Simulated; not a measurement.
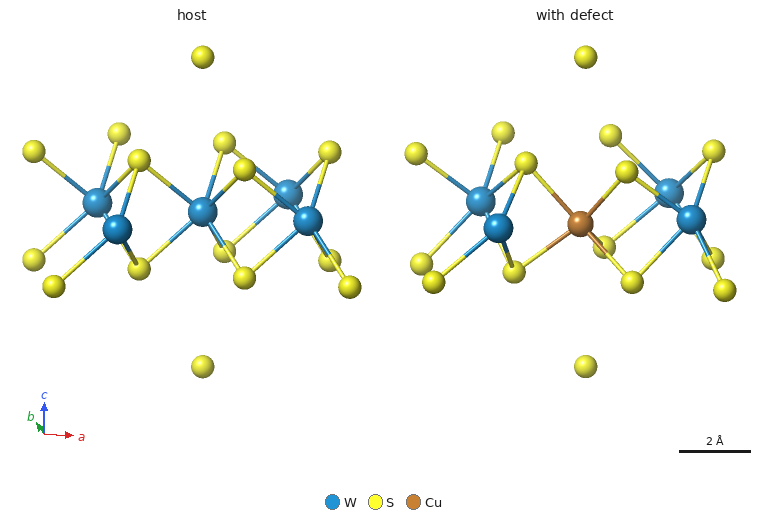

Left: perfect WS2. Right: the same region with one point defect, after relaxing the atoms in a supercell of 24 sites. A ball-and-stick model of the atoms within 5.1 Å of one point, in a slice 5.0 Å thick across the line of sight, seen slightly off an axis.

Theory: DFT PBE+D3(BJ), scalar-relativistic, plane waves, PAW. (plane-wave cutoff 420 eV; k-point mesh 3 × 3 × 2; occupations gaussian; smearing width 0.01 eV; mesh shifted by (0, 0, 0.5); collinear spin) The cell is small and the k-mesh coarse, so the numbers are rough. The axes drawn are those of the host's conventional cell.

Question: What kind of defect was made?

Answer: A tungsten atom is replaced by copper.

The charge state of the cell is 0.

Question: How does the lattice respond?

Answer: In the host the W atom has 6 S at 2.41 Å; the Cu atom ends with 5 S at 2.29 to 2.34 Å. Of the host's atoms, a sulfur atom moves furthest from its site, by 0.32 Å. The Cu atom itself moves about 0.50 Å from where it was put, the exact value depending on how a shift of the host is counted.

Wall-clock times with 24 atoms in the input, where recorded: PBE+D3(BJ) single point, 1.3 s; PBE+D3(BJ) relaxation, 4 min. They ran on 4 threads of AMD EPYC 9R45 (Zen 5). The times give a sense of scale, and aren't a controlled comparison. The machines were shared with other jobs. The program was a development build.
